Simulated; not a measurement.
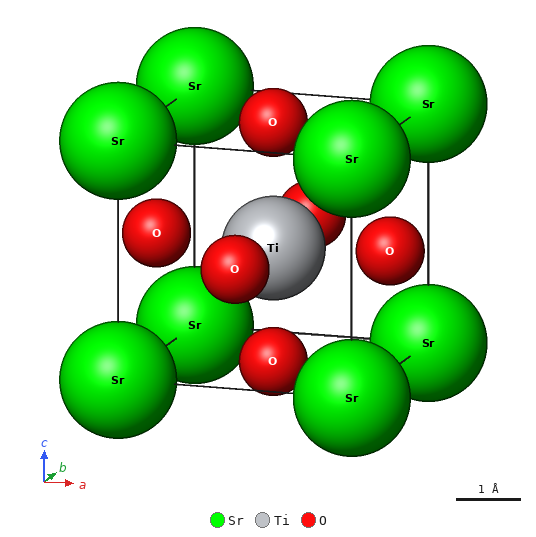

The image is a spheres-only drawing of a crystal, viewed slightly off an axis. Atoms at the boundary of the conventional unit cell (the box) are drawn once for each face, edge or corner they touch.

SrTiO3, space group P4mm (No. 99), a = 3.89 Å, b = 3.89 Å, c = 3.89 Å, α = 90.00°, β = 90.00°, γ = 90.00°.

Electronic-structure method: DFT PBEsol, scalar-relativistic, plane waves, PAW. Parameters: a 420 eV plane-wave basis, the zone sampled with 8×8×8 points, Gaussian smearing of 0.05 eV, no spin polarisation.

Is the electronic structure metallic or gapped?

A semiconductor at this level, with a gap of 1.87 eV on the k-mesh (the true edges may lie between mesh points, so the gap can be somewhat smaller).

What is the computed pressure?

The computed pressure is 0.7 GPa (compressed: it would expand). The stress isn't hydrostatic: its largest component is 1.8 GPa in size.

The structure comes from a structure as deposited in the Crystallography Open Database. The cell was then strained or its atoms displaced on purpose. The program was used for an electronic-structure calculation on it.

The PBEsol single point behind this (5 atoms in its input) needed 6.2 s (wall time) on 2 threads of Arm Neoverse V1, with a peak memory of 0.41 GiB. Command: `dft run input.yaml --threads 2 --pin off --max-ram 5120MiB --backend cpu --events-out ev --progress --plain --runs-dir out`. The host was shared, and the program was a development build.
